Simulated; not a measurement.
BeZnO₂: single-point calculation

System: BeZnO₂ (P3m1, 4 atoms in the cell).
Method: DFT PBE, scalar-relativistic, plane waves, PAW, no spin polarisation.

The structure was made by swapping elements on the sites of another compound; it need not be a known phase. It belongs to a series of runs on one base structure; here: Mg -> Be on all its sites. Figures and captions count atoms from 1; the log counts them from 0 in places.

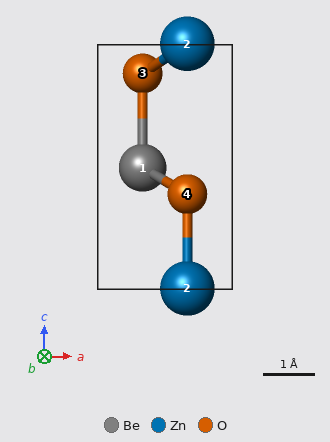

**Figure 1.** The input geometry (ball-and-stick view of the cell of the calculation, along the b axis; atoms are numbered from 1 in the order of the input).

## Results in brief

```tsv
quantity	value
outcome	converged
space group (tolerance 0.01 Å)	P3m1 (156)
electrons treated	26
free energy	−4548.6813 eV
Fermi energy	8.360 eV
gap on the k-point mesh	2.05 eV
pressure	5.20 GPa
largest force (length of the vector)	3.434 eV/Å
hardware	1 thread of Intel Xeon @ 2.50GHz (Skylake/Cascade Lake), 192 GiB of memory available, shared host
wall time	2.1 s
peak memory	0.37 GiB
```

## Input
```yaml
crystal:
  lattice:
    - [3.0566179692, 0.0, 0.0]
    - [-1.5283089846, 2.647108811, 0.0]
    - [0.0, 0.0, 4.8214177861]
  atoms:
    - { symbol: Be, position: [0.3333333333, 0.6666666667, 0.4968292541] }
    - { symbol: Zn, position: [0.6666666667, 0.3333333333, 0.0037547932] }
    - { symbol: O, position: [0.3333333333, 0.6666666667, 0.8823851872] }
    - { symbol: O, position: [0.6666666667, 0.3333333333, 0.3890307655] }
basis:
  ecutwfc: 420
kpoints:
  mp_grid: { grid: [6, 6, 4] }
hamiltonian:
  xc: pbe
scf:
  occupations: { method: gaussian, width: 0.1 }
output:
  forces: true
  stress: true
  eigenvalues: true
```

Launched with:
```bash
dft run input.yaml --threads 1 --pin off --max-ram 2560MiB --backend cpu --events-out ev --progress --plain --runs-dir out
```

## Output
```
Engine: dft, x86_64-unknown-linux-gnu
Pseudopotentials: kind: paw
Pseudopotential: Be, paw, valence charge 2, recommended cutoff 420 eV (normal), Be.paw
Pseudopotential: Zn, paw, valence charge 12, recommended cutoff 420 eV (normal), Zn.paw
Pseudopotential: O, paw, valence charge 6, recommended cutoff 420 eV (normal), O.paw
Functional definition: PBE
  parameter kappa = 0.804
  parameter beta = 0.06672455060314922
  exchange = pbe_x(kappa = kappa, mu = beta*pi^2/3)
  correlation = pbe_c(beta = beta)
Crystal: 4 atoms, lattice volume = 39.011 Å³
Basis set: ecut = 420 eV, 761 PW (Γ), exchange–correlation on 48×48×72 points (8 copies of the dense FFT grid, shifted against one another)
Bands: 17, of which v1, the nominal top of the filled ones, is band 13 counted from 1 (12 counted from 0)
Symmetry: 6 space group operations
Space group: P3m1 (ITA 156), of the structure as read, at distance tolerance 3.4e-5 Å
k-points: 24 of 144 (time reversal used)
Non-local potential: Be, projectors of the file, l = 0: 2, l = 1: 2, l = 2: 1
Non-local potential: Zn, projectors of the file, l = 0: 2, l = 1: 2, l = 2: 3, l = 3: 1
Non-local potential: O, projectors of the file, l = 0: 2, l = 1: 2, l = 2: 1
PAW form: soft (Blöchl's): semilocal exchange-correlation on the pseudo side does not see the compensation charge
PAW one-centre angular grid: Be, 110 points (default); XC on 64 Gauss nodes
PAW one-centre angular grid: Zn, 590 points (default); XC on 64 Gauss nodes
PAW one-centre angular grid: O, 110 points (default); XC on 64 Gauss nodes
Initial density: superposition of atomic densities (neutral atoms: chi_scale 0, normalization atom), corrected by the library's trained network
Initial wavefunctions: pseudopotential atomic-orbital guess
Functional: x = pbe(κ = 0.804, μ = 0.2195149727645171), c = pbe(β = 0.06672455060314922)
SCF iter   1: F=—  HF=-4548.680651 eV  |F-HF|=—  |Δ(HF+E_count)|=         —  Δρ=1.86e-3  dr2=1.50e-3  ethr=1.77e-3  ⟨swp⟩=5.2  Hψ=2153  notcnv=0
preconditioner: auto → none  [insulator: Δε(μ)=2.049 eV  Ē_g=14.202 eV  σ=0.100 eV  W_gap=1.00  n_scr=8 (ndim 8)  ℏωp=30.3 eV  f_vac=0.007  D(μ)=0.00/eV (n_scr^D=0)  ε∞_Penn≈5.6]
SCF iter   2: F=—  HF=-4548.681143 eV  |F-HF|=—  |Δ(HF+E_count)|=   4.92e-4  Δρ=7.62e-4  dr2=1.43e-4  ethr=5.77e-6  ⟨swp⟩=2.0  Hψ=895  notcnv=0
SCF iter   3: F=—  HF=-4548.681226 eV  |F-HF|=—  |Δ(HF+E_count)|=   8.25e-5  Δρ=3.45e-4  dr2=2.76e-5  ethr=5.50e-7  ⟨swp⟩=2.2  Hψ=672  notcnv=0
SCF iter   4: F=—  HF=-4548.681299 eV  |F-HF|=—  |Δ(HF+E_count)|=   7.31e-5  Δρ=1.19e-4  dr2=3.98e-6  ethr=1.06e-7  ⟨swp⟩=2.0  Hψ=672  notcnv=0
SCF iter   5: F=—  HF=-4548.681298 eV  |F-HF|=—  |Δ(HF+E_count)|=   1.11e-6  Δρ=3.57e-5  dr2=2.86e-7  ethr=1.53e-8  ⟨swp⟩=2.0  Hψ=672  notcnv=0
SCF iter   6: F=-4548.681298 eV  HF=-4548.681298 eV  |F-HF|=9.27e-9  |Δ(HF+E_count)|=   1.87e-7  Δρ=8.08e-6  dr2=1.43e-8  ethr=3.85e-10  ⟨swp⟩=5.0  Hψ=1890  notcnv=0
SCF 1 converged in 6 iterations: F = -4548.681298 eV  dr2 = 1.43e-8
  greatest PAW one-centre occupation: 0.988 electrons in one spin orbital (limit 2), on the Zn atom at site 1 (counted from 0), in its partial waves of l = 2
SCF converged after 6 iterations
Free energy (F): -4548.681298 eV
Harris-Foulkes:  -4548.681298 eV  (|F-HF|=9.27e-9)
Internal energy: -4548.681298 eV  (E = F + TS)
E sigma→0 (E₀):  -4548.681298 eV
Fermi energy:    8.359517 eV
--- Per-component energies (eV) ---
  E_band       = 27.982507
  E_kinetic    = 501.867297
  E_local      = -2658.695651  (includes V_loc(G=0)·N_el)
  E_nonlocal   = 719.848584
  E_hartree    = 1100.159194
  E_xc         = -303.975547
  E_vxc        = -260.581738  (∫ρ·V_xc dr)
  E_paw        = -2206.924142  (= ΣΔE_a)
  E_vpaw       = -474.781228  (= ΣTr[D̂ρ^β])
  E_aug_tail   = 0.004550  (compensation charges beyond the density's cutoff)
  E_ewald      = -1700.965584
  E_smearing   = -0.000000  (= −TS)
  E_closure    = 0.000000  (closes the sum)
  Σ components = -4548.681298   (vs F -4548.681298, Δ=0.00e0)
--- Forces (eV/Å), atoms counted from 1 ---
  atom   1  Be     0.00000000    -0.00000000     0.88081054
  atom   2  Zn    -0.00000000     0.00000000    -0.59008805
  atom   3  O     -0.00000000     0.00000000    -3.43444397
  atom   4  O      0.00000000    -0.00000000     3.14361956
  max |Σ_I F_I| component: 1.02e-4 eV/Å
--- Stress (GPa, compression-positive) ---
        3.281049       0.000000       0.000000
        0.000000       3.281049      -0.000000
        0.000000      -0.000000       9.044937
  P = ⅓ Tr σ = 5.2023 GPa (52.023 kbar)
--- Band table (eV; the first three rows and the last of 24) ---
  k-point 0: bands = ["-11.7773", "-10.6857", "0.7290", "1.1152", "1.1152", "2.0461", "2.7087", "2.7087", "4.8295", "4.8295", "6.8313", "7.3327", "7.3327", "9.3829", "13.6255", "16.7874", "17.6659"]
  k-point 1: bands = ["-11.6348", "-10.8626", "0.7020", "1.1128", "1.1128", "2.3593", "2.6838", "2.6838", "4.9073", "4.9073", "6.1031", "7.2809", "7.2809", "10.3321", "13.2102", "16.8536", "17.6355"]
  k-point 2: bands = ["-11.3134", "-11.2177", "0.6811", "1.1106", "1.1106", "2.6602", "2.6602", "2.7415", "4.9870", "4.9870", "5.4657", "7.2265", "7.2265", "11.5607", "12.3487", "16.9862", "17.6099"]
  k-point 23: bands = ["-10.5674", "-10.5480", "1.0195", "1.0663", "1.4223", "2.0996", "2.4072", "2.7070", "3.0366", "3.6806", "4.4053", "5.2312", "5.9949", "15.0046", "15.3755", "16.0357", "16.0770"]
```

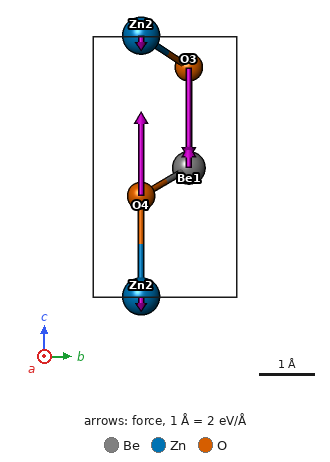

**Figure 2.** Forces on the atoms as pink arrows (ball-and-stick view of the cell of the calculation, along the a axis; atoms are numbered from 1 in the order of the input). The largest act on O3 (3.43 eV/Å); O4 (3.14 eV/Å). The geometry is not a stationary point of this energy.
